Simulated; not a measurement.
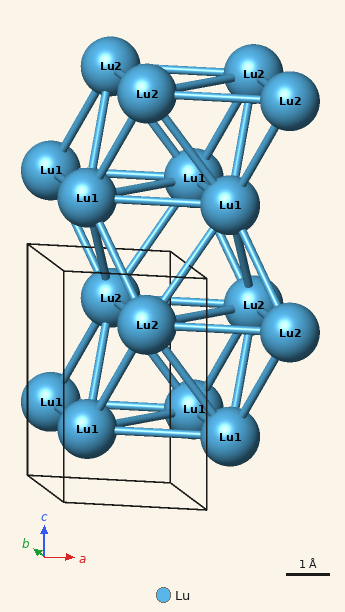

This is a crystal of Lu (set up in P6_3/mmc). The picture is a ball-and-stick view of the cell of the calculation, repeated 2 × 2 × 2 with one cell outlined, seen slightly off an axis.

All numbers below come from an electronic-structure code, DFT, PBE, all-electron PAW with datasets made for the crystal, scalar-relativistic. Settings: plane-wave cutoff 340 eV; k-point mesh 13 × 13 × 8; occupations fermi dirac; smearing width 0.03 eV; no spin polarisation.

Now this is done to it. All lengths are scaled by +2.0 % (volume +6.0 %), the atoms keeping their fractional coordinates. No relaxation follows.

Input
```yaml
crystal:
  lattice:
    - [3.578737913, 0.0, 0.0]
    - [-1.7893689565, 3.0992779462, 0.0]
    - [0.0, 0.0, 5.6757767373]
  atoms:
    - { symbol: Lu, position: [0.3333333333, 0.6666666667, 0.25] }
    - { symbol: Lu, position: [0.6666666667, 0.3333333333, 0.75] }
kpoints:
  mp_grid: { grid: [13, 13, 8] }
scf:
  occupations: { method: fermi_dirac, width: 0.03 }
hamiltonian:
  xc: pbe
  pseudopotentials: { kind: all_electron, datasets: crystal }
output:
  forces: true
  stress: true
  eigenvalues: true
  efg: { contact_densities: true }
```

Question: What does the calculation give for the changed structure?

Answer: Energy change: +23.4 meV per atom. The pressure goes from −0.9 to −3.2 GPa. The principal stresses (compression positive) are −3.8 GPa along c and −2.9 GPa across it. All forces vanish by symmetry. Some distances before and after: Lu–Lu 3.510 → 3.579 Å, Lu–Lu 3.443 → 3.510 Å. The space group stays P6_3/mmc (No. 194).

The changed structure in the same view:

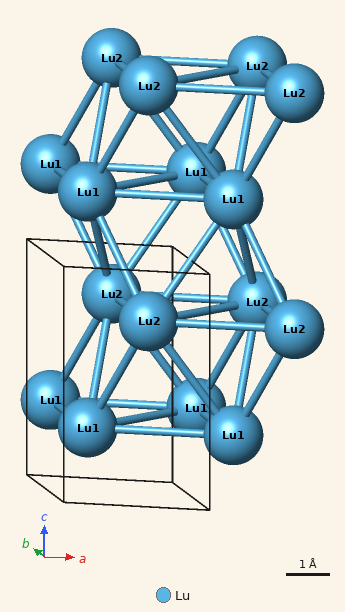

Of two timed runs behind this (inputs of 2 atoms), the shorter took 35 s of wall time and the longer 63 s, on one thread (processor not recorded). The program was a development build.
